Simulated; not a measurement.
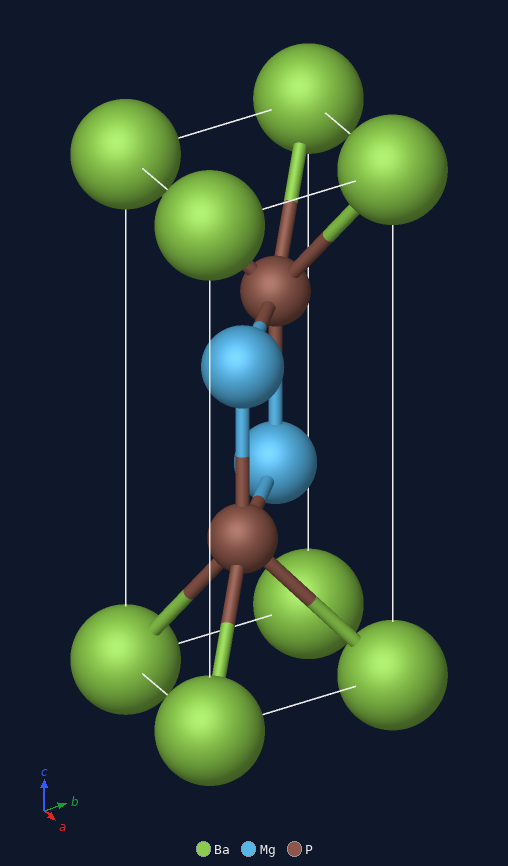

View slightly off an axis, drawn as a ball-and-stick model. The conventional unit cell is outlined; an atom on or near a face, edge or corner is repeated at each equivalent position.

Connected in the drawing: Ba–P up to 3.94 Å, Mg–P up to 2.87 Å (cut-off distances).

**Which compound is drawn?**

BaMg2P2. The cell holds 1 Ba, 2 Mg, 2 P, counting shared atoms by their share.

**Lattice type?**

Primitive hexagonal lattice; the crystal system is trigonal.

**What is the Hermann-Mauguin symbol of the space group?**

P-3m1 (No. 164), with Ba on 1a, Mg on 2d and P on 2d.

**To which structure type does it belong?**

CaAl₂Si₂ type.

The structure was taken from a structure listed in the Materials Project, with elements exchanged, so it need not be a known form of the compound. The cell was then strained or its atoms displaced on purpose. The program was used for an electronic-structure calculation on it.

At this level of theory the cell isn't at rest (compressed, at 29 GPa and force components up to 2.1 eV/Å), so its distances can differ from those at equilibrium, the more so the softer the solid.

Cost: the PBE single point behind this (5 atoms in its input) needed 13 s of wall time on one thread (processor not recorded). The program was a development build.
